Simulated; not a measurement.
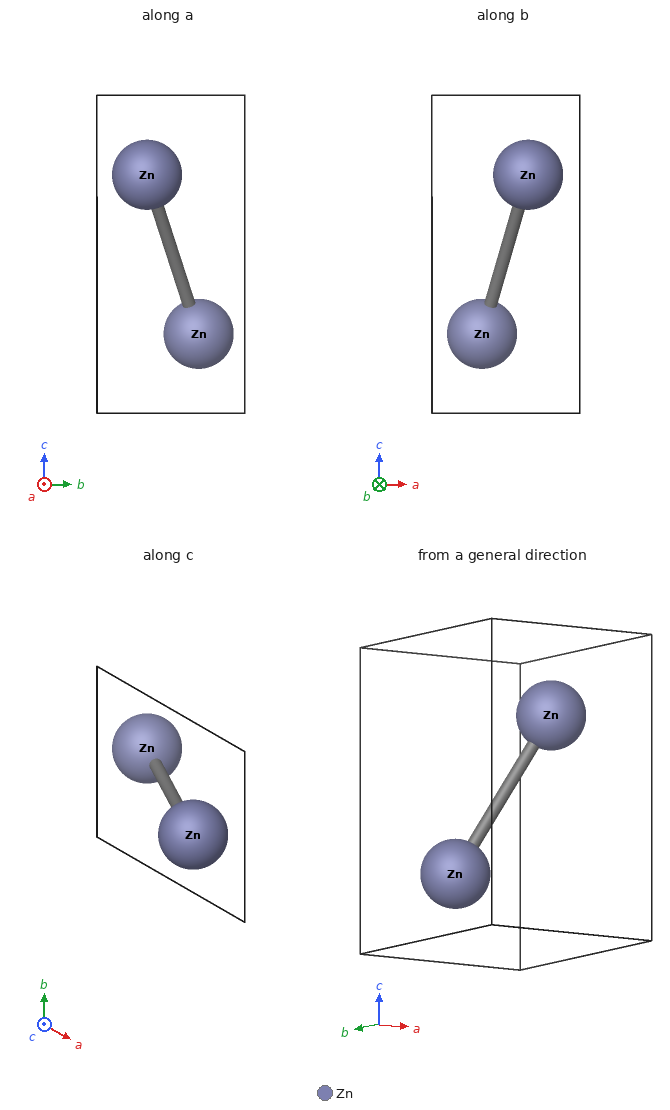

Ball-and-stick drawing of the structure, looking along the a axis, along the b axis, along the c axis and from a general direction. One unit cell is outlined, and atoms on its boundary appear in each equivalent place.

Size of the cell: a = 2.614 Å, b = 2.614 Å, c = 4.873 Å, α = 90.00°, β = 90.00°, γ = 120.00°.

Question: Give the number of atoms in the outlined cell.

Answer: 2 (zinc), counting shared atoms by their share.

Question: Which symmetric structure lies closest to this one?

Answer: Strictly the space group is P2_1/m (No. 11, within 0.01 Å). It is a distorted form of a primitive hexagonal structure, space group P6_3/mmc (No. 194) within 0.25 Å: hexagonal close-packed (Mg type).

Its origin is a structure listed in the Materials Project. The cell was then strained or its atoms displaced on purpose. A calculation with the program used it as input.

Cost: the run behind this (2 atoms in its input) needed 22 s (wall time) on one thread (processor not recorded). The program was a development build.
